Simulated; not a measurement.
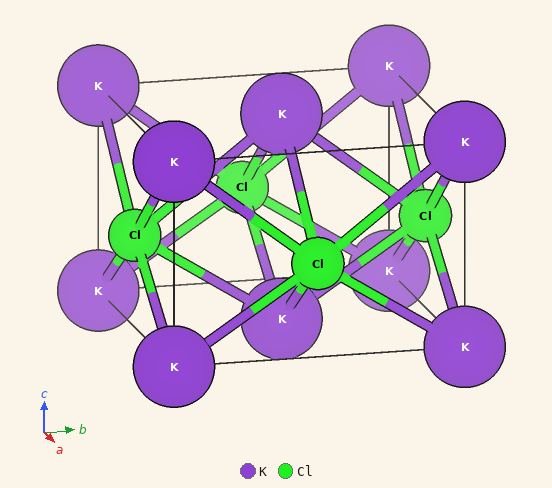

The crystal in a ball-and-stick representation, seen slightly off an axis. The edges of the conventional unit cell are marked.

Edges and angles: a = 5.43 Å, b = 5.43 Å, c = 3.84 Å, α = 90.00°, β = 90.00°, γ = 90.00°.

Treated as bonds: Cl–K up to 3.94 Å (cut-off distances).

What ratio of elements does the structure have?

KCl. The cell holds 2 K, 2 Cl, counting shared atoms by their share.

Give the crystal system and centring.

Base-centred monoclinic.

Which of the 230 space groups is it?

Cm (No. 8), with K on 2a and Cl on 2a.

Describe the connectivity.

The bonds build a three-dimensional framework.

The initial geometry was a structure listed in the Materials Project. The cell was then strained or its atoms displaced on purpose. It was run through an electronic-structure code as a DFT input.

The PBEsol single point behind this (2 atoms in its input) took 2.7 s (wall time) on one thread (processor not recorded). The program was a development build.
